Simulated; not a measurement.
Input file:

```
crystal:
  lattice:
    - [0.0, 0.0, 2.470761206]
    - [2.6084914272, 0.0, 0.0]
    - [0.0, 4.518039683, 0.0]
  atoms:
    - { symbol: Si, position: [0.0, 0.0143761255, 0.0] }
    - { symbol: Si, position: [0.0, 0.4856238745, 0.5] }
basis:
  ecutwfc: 420
kpoints:
  mp_grid: { grid: [24, 22, 14] }
hamiltonian:
  xc: lda
scf:
  occupations: { method: gaussian, width: 0.15 }
output:
  forces: true
  stress: true
  eigenvalues: true
  write_density: true
  write_potential: true
  elf: true
  volumetric_format: npy
```

Run with:

```sh
dft run input.yaml --threads 2 --pin off --max-ram 5120MiB --backend cpu --events-out ev --progress --plain --runs-dir out
```

Below, planes, directions and counts refer to the conventional cell (a = 4.52 Å, b = 2.47 Å, c = 2.61 Å, α = 90.00°, β = 90.00°, γ = 90.00°).

Space group Pmma; a cell that goes back to a database of computed crystals (as listed there, or changed since), not necessarily the ambient phase.

The calculation used an electronic-structure code, DFT LDA, scalar-relativistic, plane waves, PAW.

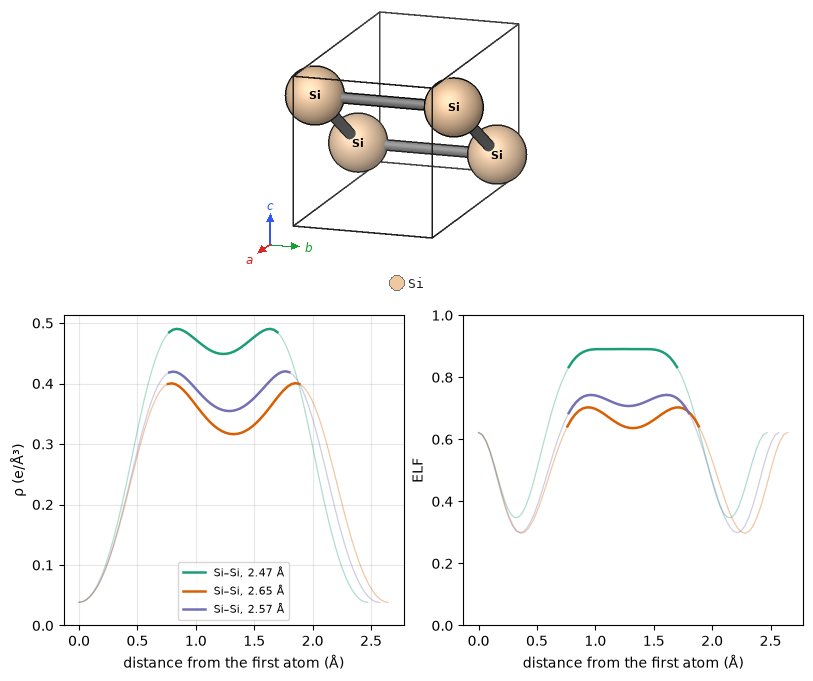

Si. Valence charge density (pseudo) and ELF along straight lines between neighbouring atoms. Thin, pale parts lie inside the atomic spheres. The structure is drawn too.

Core electrons are frozen (PAW), and the valence fields are smoothed inside the atomic spheres.

Q: What can be read from the curves?

A: Si–Si (2.47 Å): ρ is about 0.45 e/Å³ halfway; the ELF peaks at about 0.90 between the atoms.
Si–Si (2.65 Å): the density is about 0.32 e/Å³ at the midpoint; the ELF peaks at about 0.70 between the atoms.
Si–Si (2.57 Å): ρ at the midpoint is about 0.35 e/Å³; the ELF peaks at about 0.75 between the atoms.

The LDA single point behind this (2 atoms in its input) took 3.6 s of wall time on 2 threads of AMD EPYC 9R45 (Zen 5), with a peak memory of 0.65 GiB. The host was shared with other jobs. The program was a development build.
